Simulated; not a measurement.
# From Al to B

System: Al (P6₃/mmc, 6 atoms in the cell).
Method of the first run: DFT PBE+D3(BJ), scalar-relativistic, plane waves, PAW, no spin polarisation.
System of the second run: B (P6₃/mmc, 6 atoms in the cell).

On the first run: The structure derives from a Materials Project entry. On the second run: The structure derives from a Materials Project entry. It belongs to a series of runs on one base structure; here: 6 of 6 Al sites taken by B, cell and atoms relaxed. Text and figures count atoms from 1; the logs count them from 0 in places.

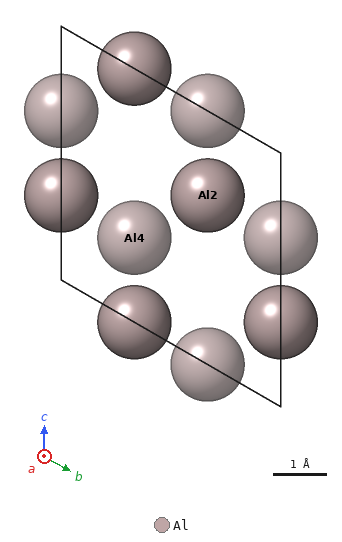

Fig. 1: The input geometry (spheres-only view of the cell of the calculation, along the a axis; atoms are numbered from 1 in the order of the input).

**Input, the first run**
```yaml
crystal:
  lattice:
    - [0.0, 0.0, 4.6763980349]
    - [4.2057356345, 2.4281826007, 0.0]
    - [-4.2057356345, 2.4281826008, 0.0]
  atoms:
    - { symbol: Al, position: [0.75, 0.3333333333, 1.0] }
    - { symbol: Al, position: [0.75, 0.6666666667, 0.6666666667] }
    - { symbol: Al, position: [0.75, 0.0, 0.3333333333] }
    - { symbol: Al, position: [0.25, 0.3333333333, 0.3333333333] }
    - { symbol: Al, position: [0.25, 0.6666666667, 1.0] }
    - { symbol: Al, position: [0.25, 0.0, 0.6666666667] }
basis:
  ecutwfc: 420
kpoints:
  mp_grid: { grid: [6, 12, 12] }
hamiltonian:
  xc: pbe
  dispersion: d3bj
scf:
  occupations: { method: gaussian, width: 0.1 }
output:
  forces: true
  stress: true
  eigenvalues: true
relax:
  adjacent_minimum: "off"
  f_tol: 0.015
  max_steps: 60
  cell: { stress_tol: 0.15 }
```

Command:
```bash
dft run input.yaml --threads 1 --pin off --max-ram 2560MiB --backend cpu --events-out ev --progress --plain --runs-dir out
```

Hardware: 1 thread of Intel Xeon (Granite Rapids), 64 GiB of memory available, shared host.

**Output, shortened to warnings, some set-up lines, iterations and results (the first run)**
```
Basis set: ecut = 420 eV, 1845 PW (Γ), exchange–correlation on 64×72×72 points (8 copies of the dense FFT grid, shifted against one another)
Symmetry: 72 space group operations
k-points: 76 of 864
Initial density: superposition of atomic densities (neutral atoms: chi_scale 0, normalization atom), corrected by the library's trained network
[...]
SCF iter   1: F=—  HF=-3226.892920 eV  |F-HF|=—  |Δ(HF+E_count)|=         —  Δρ=2.06e-3  dr2=4.82e-3  ethr=1.77e-3  ⟨swp⟩=7.1  Hψ=18063  notcnv=0  defer=62
SCF iter   2: F=—  HF=-3226.892173 eV  |F-HF|=—  |Δ(HF+E_count)|=   7.48e-4  Δρ=1.23e-3  dr2=1.74e-3  ethr=2.68e-5  ⟨swp⟩=1.0  Hψ=2204  notcnv=0  defer=82
SCF iter   3: F=—  HF=-3226.891682 eV  |F-HF|=—  |Δ(HF+E_count)|=   4.91e-4  Δρ=1.09e-4  dr2=1.43e-5  ethr=9.68e-6  ⟨swp⟩=1.5  Hψ=1494  notcnv=0  defer=82
SCF iter   4: F=—  HF=-3226.891878 eV  |F-HF|=—  |Δ(HF+E_count)|=   1.96e-4  Δρ=5.03e-5  dr2=2.54e-6  ethr=7.96e-8  ⟨swp⟩=1.7  Hψ=1643  notcnv=0  defer=82
SCF iter   5: F=-3226.891877 eV  HF=-3226.891877 eV  |F-HF|=2.89e-9  |Δ(HF+E_count)|=   2.59e-7  Δρ=5.25e-6  dr2=1.94e-8  ethr=1.41e-8  ⟨swp⟩=2.0  Hψ=1893  notcnv=0  defer=82
[... 15 lines ...]
SCF iter   2: F=—  HF=-3226.897423 eV  |F-HF|=—  |Δ(HF+E_count)|=   2.36e-4  Δρ=5.59e-6  dr2=4.03e-9  ethr=1.89e-10  ⟨swp⟩=2.0  Hψ=2315  notcnv=0
SCF iter   3: F=—  HF=-3226.897423 eV  |F-HF|=—  |Δ(HF+E_count)|=   2.59e-8  Δρ=1.50e-6  dr2=5.52e-10  ethr=3.00e-12  ⟨swp⟩=6.8  Hψ=6678  notcnv=0
SCF iter   4: F=-3226.897423 eV  HF=-3226.897423 eV  |F-HF|=3.18e-12  |Δ(HF+E_count)|=   1.68e-9  Δρ=3.49e-7  dr2=9.11e-11  ethr=3.00e-12  ⟨swp⟩=3.0  Hψ=3326  notcnv=0
SCF 4 converged in 4 iterations: F = -3226.897423 eV  dr2 = 9.11e-11
relax step   4: F+E_penalty+E_count = -3226.89742276 eV  Δ(F+E_penalty+E_count) = -9.531e-5 eV  max|allowed force component| = 8.931e-18 eV/Å  Δτ_max = 0.0000 Å  P = +0.009 …
basis re-selected at this cell: Δ(F+E_penalty+E_count) = -9.531e-5 eV, ΔP = +0.002 GPa vs the last step (what re-selecting the basis moved, of the pressure what is left beyond the Pulay correction that the steps carried, after the strain that the cell walked since its last selection, with what the …
SCF converged after 4 iterations
Free energy (F): -3226.897423 eV
Harris-Foulkes:  -3226.897423 eV  (|F-HF|=3.18e-12)
Internal energy: -3226.886188 eV  (E = F + TS)
E sigma→0 (E₀):  -3226.891806 eV
Entropy (-TS):   -0.011234 eV (-1.872 meV/atom)
Fermi energy:    8.302846 eV
--- Per-component energies (eV) ---
  E_band       = 68.501061
  E_kinetic    = 139.687005
  E_local      = 62.631993  (includes V_loc(G=0)·N_el)
  E_nonlocal   = 62.769159
  E_hartree    = 0.626870
  E_xc         = -239.823993
  E_vxc        = -175.568842  (∫ρ·V_xc dr)
  E_paw        = -2804.367980  (= ΣΔE_a)
  E_vpaw       = -22.271980  (= ΣTr[D̂ρ^β])
  E_aug_tail   = -0.000013  (compensation charges beyond the density's cutoff)
  E_ewald      = -446.315240
  E_disp       = -2.093991  (pairwise vdW)
  E_smearing   = -0.011234  (= −TS)
  E_closure    = -0.000000  (closes the sum)
  Σ components = -3226.897423   (vs F -3226.897423, Δ=0.00e0)
--- Forces (eV/Å), atoms counted from 1 ---
  atom   1  Al    -0.00000000     0.00000000    -0.00000000
  atom   2  Al    -0.00000000     0.00000000     0.00000000
  atom   3  Al    -0.00000000     0.00000000     0.00000000
  atom   4  Al     0.00000000    -0.00000000     0.00000000
  atom   5  Al     0.00000000    -0.00000000    -0.00000000
  atom   6  Al     0.00000000     0.00000000     0.00000000
  max |Σ_I F_I| component: 1.85e-17 eV/Å
--- Stress (GPa, compression-positive) ---
        0.004514       0.000000       0.000000
        0.000000       0.004514       0.000000
        0.000000       0.000000       0.016793
  P = ⅓ Tr σ = 0.0086 GPa (0.086 kbar)
--- Relaxed structure (3 steps of the walk, 3 accepted, 1 SCFs on fresh bases) ---
  F+E_penalty+E_count = -3226.89742276 eV   max|allowed force component| = 8.931e-18 eV/Å   (the final SCF, on the basis selected at the relaxed cell)
  cell:  # Å, volume = 95.5504 Å³
    - [-8.756848662053037e-35, 7.662242579296407e-35, 4.6368119625799675]
    - [4.224466054594143, 2.4389966137688828, 4.24233806599321e-35]
[...]
```

For the second run the input was changed thus:
```diff
-    - [0.0, 0.0, 4.6763980349]
-    - [4.2057356345, 2.4281826007, 0.0]
-    - [-4.2057356345, 2.4281826008, 0.0]
+    - [0.0, 0.0, 6.7301999605]
+    - [2.5588228757, 1.4773370761, 0.0]
+    - [-2.5588228757, 1.4773370761, 0.0]
-    - { symbol: Al, position: [0.75, 0.3333333333, 1.0] }
-    - { symbol: Al, position: [0.75, 0.6666666667, 0.6666666667] }
-    - { symbol: Al, position: [0.75, 0.0, 0.3333333333] }
-    - { symbol: Al, position: [0.25, 0.3333333333, 0.3333333333] }
-    - { symbol: Al, position: [0.25, 0.6666666667, 1.0] }
-    - { symbol: Al, position: [0.25, 0.0, 0.6666666667] }
+    - { symbol: B, position: [0.75, 0.3333333333, 1.0] }
+    - { symbol: B, position: [0.75, 0.6666666667, 0.6666666667] }
+    - { symbol: B, position: [0.75, 0.0, 0.3333333333] }
+    - { symbol: B, position: [0.25, 0.3333333333, 0.3333333333] }
+    - { symbol: B, position: [0.25, 0.6666666667, 1.0] }
+    - { symbol: B, position: [0.25, 0.0, 0.6666666667] }
```

How does the second run compare with the first run?

The total energies belong to different systems, so their difference says nothing on which is more stable or more accurate. The volume per atom goes from 15.93 to 8.58 Å³. The SCF takes 31 iterations over all geometry steps against 17. On the same kind of shared host the second run took about 0.48 times as long.

**Output, shortened to warnings, some set-up lines, iterations and results (the second run)**
```
Basis set: ecut = 420 eV, 971 PW (Γ), exchange–correlation on 90×40×40 points (8 copies of the dense FFT grid, shifted against one another)
Symmetry: 72 space group operations
k-points: 76 of 864
Initial density: superposition of atomic densities (neutral atoms: chi_scale 0, normalization atom), corrected by the library's trained network
[...]
SCF iter   1: F=—  HF=-932.256624 eV  |F-HF|=—  |Δ(HF+E_count)|=         —  Δρ=1.60e-2  dr2=2.04e-1  ethr=1.77e-3  ⟨swp⟩=5.5  Hψ=6216  notcnv=0  defer=3
SCF iter   2: F=—  HF=-932.212690 eV  |F-HF|=—  |Δ(HF+E_count)|=   4.39e-2  Δρ=9.31e-3  dr2=8.36e-2  ethr=1.14e-3  ⟨swp⟩=1.0  Hψ=1750  notcnv=0  defer=3
SCF iter   3: F=—  HF=-932.183040 eV  |F-HF|=—  |Δ(HF+E_count)|=   2.96e-2  Δρ=1.20e-3  dr2=8.77e-4  ethr=4.64e-4  ⟨swp⟩=2.1  Hψ=2040  notcnv=0  defer=3
SCF iter   4: F=—  HF=-932.183356 eV  |F-HF|=—  |Δ(HF+E_count)|=   3.16e-4  Δρ=2.07e-4  dr2=3.39e-5  ethr=4.87e-6  ⟨swp⟩=2.2  Hψ=1905  notcnv=0  defer=13
SCF iter   5: F=—  HF=-932.183343 eV  |F-HF|=—  |Δ(HF+E_count)|=   1.36e-5  Δρ=2.29e-5  dr2=3.24e-7  ethr=1.88e-7  ⟨swp⟩=2.3  Hψ=1705  notcnv=0  defer=19
[... 31 lines ...]
SCF iter   5: F=-932.184876 eV  HF=-932.184876 eV  |F-HF|=2.27e-13  |Δ(HF+E_count)|=  7.73e-12  Δρ=7.09e-9  dr2=2.18e-14  ethr=1.00e-12  ⟨swp⟩=1.0  Hψ=1140  notcnv=0
SCF iter   6: F=-932.184876 eV  HF=-932.184876 eV  |F-HF|=0.00e0  |Δ(HF+E_count)|=  4.55e-13  Δρ=1.31e-9  dr2=8.71e-16  ethr=1.00e-12  ⟨swp⟩=1.0  Hψ=1140  notcnv=0
SCF iter   7: F=-932.184876 eV  HF=-932.184876 eV  |F-HF|=1.14e-13  |Δ(HF+E_count)|=  1.14e-13  Δρ=1.96e-10  dr2=2.79e-17  ethr=1.00e-12  ⟨swp⟩=1.5  Hψ=2917  notcnv=0
SCF 5 converged in 7 iterations: F = -932.184876 eV  dr2 = 2.79e-17
relax step   5: F+E_penalty+E_count = -932.18487607 eV  Δ(F+E_penalty+E_count) = -1.311e-3 eV  max|allowed force component| = 6.425e-20 eV/Å  Δτ_max = 0.0000 Å  P = +0.074 …
basis re-selected at this cell: Δ(F+E_penalty+E_count) = -1.311e-3 eV, ΔP = +0.032 GPa vs the last step (what re-selecting the basis moved, of the pressure what is left beyond the Pulay correction that the steps carried, after the strain that the cell walked since its last selection, with what the …
SCF converged after 7 iterations
Free energy (F): -932.184876 eV
Harris-Foulkes:  -932.184876 eV  (|F-HF|=1.14e-13)
Internal energy: -932.177533 eV  (E = F + TS)
E sigma→0 (E₀):  -932.181205 eV
Entropy (-TS):   -0.007343 eV (-1.224 meV/atom)
Fermi energy:    8.517617 eV
--- Per-component energies (eV) ---
  E_band       = -1.727664
  E_kinetic    = 307.886340
  E_local      = -325.434236  (includes V_loc(G=0)·N_el)
  E_nonlocal   = 63.789511
  E_hartree    = 99.052962
  E_xc         = -193.595071
  E_vxc        = -229.779909  (∫ρ·V_xc dr)
  E_paw        = -471.941303  (= ΣΔE_a)
  E_vpaw       = -16.295278  (= ΣTr[D̂ρ^β])
  E_aug_tail   = -0.000017  (compensation charges beyond the density's cutoff)
  E_ewald      = -410.911788
  E_disp       = -1.023932  (pairwise vdW)
  E_smearing   = -0.007343  (= −TS)
  E_closure    = 0.000000  (closes the sum)
  Σ components = -932.184876   (vs F -932.184876, Δ=0.00e0)
--- Forces (eV/Å), atoms counted from 1 ---
  atom   1  B     -0.00000000     0.00000000    -0.00000000
  atom   2  B     -0.00000000     0.00000000     0.00000000
  atom   3  B     -0.00000000     0.00000000    -0.00000000
  atom   4  B      0.00000000    -0.00000000     0.00000000
  atom   5  B      0.00000000    -0.00000000     0.00000000
  atom   6  B      0.00000000    -0.00000000     0.00000000
  max |Σ_I F_I| component: 3.01e-20 eV/Å
--- Stress (GPa, compression-positive) ---
        0.077782       0.000000      -0.000000
        0.000000       0.077782       0.000000
       -0.000000       0.000000       0.065111
  P = ⅓ Tr σ = 0.0736 GPa (0.736 kbar)
--- Relaxed structure (4 steps of the walk, 4 accepted, 1 SCFs on fresh bases) ---
  F+E_penalty+E_count = -932.18487607 eV   max|allowed force component| = 6.425e-20 eV/Å   (the final SCF, on the basis selected at the relaxed cell)
[...]
```

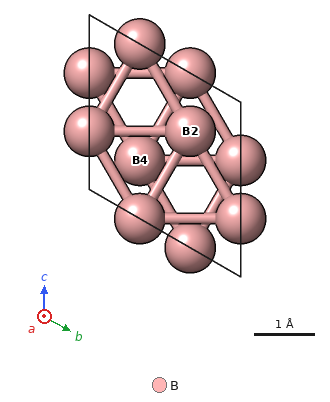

Fig. 2: The input structure of the second run (ball-and-stick view of the cell of the calculation, along the a axis; atoms are numbered from 1 in the order of the input).

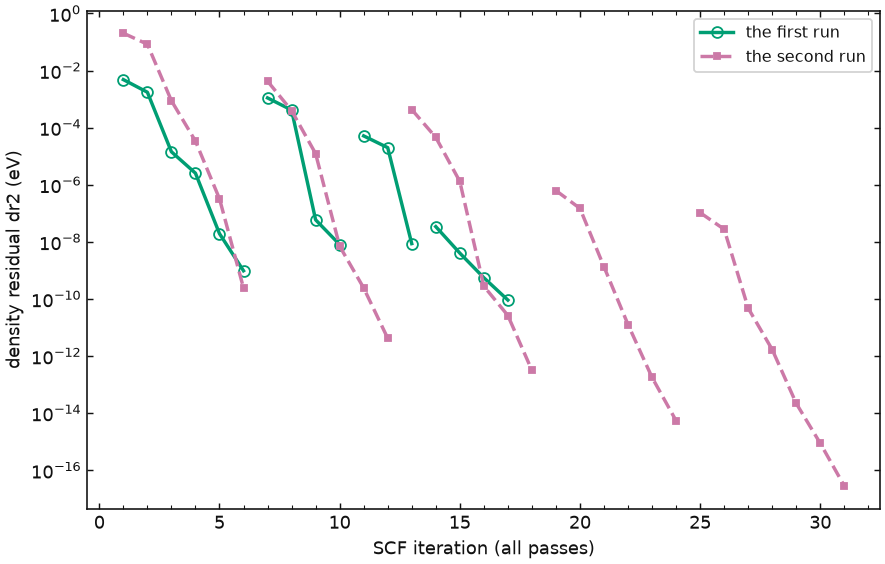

Fig. 3: Convergence of the two runs: density residual dr2 against the SCF iteration. A break in a curve parts two SCF passes. The first run takes 17 iterations in all, and the second run takes 31.

**The two runs side by side**

```tsv
quantity	the first run	the second run
outcome	converged	converged
free energy per atom (eV)	−537.8162	−155.3641
energy per atom, smearing taken to zero (eV)	−537.8153	−155.3635
gap on the mesh (eV)	0.00	0.00
pressure (GPa)	0.01	0.07
volume per atom (Å³)	15.93	8.58
largest force (eV/Å)	0.000	0.000
SCF iterations	17	31
irreducible k-points	76	76
wall time (shared host)	21 s	9.8 s
```
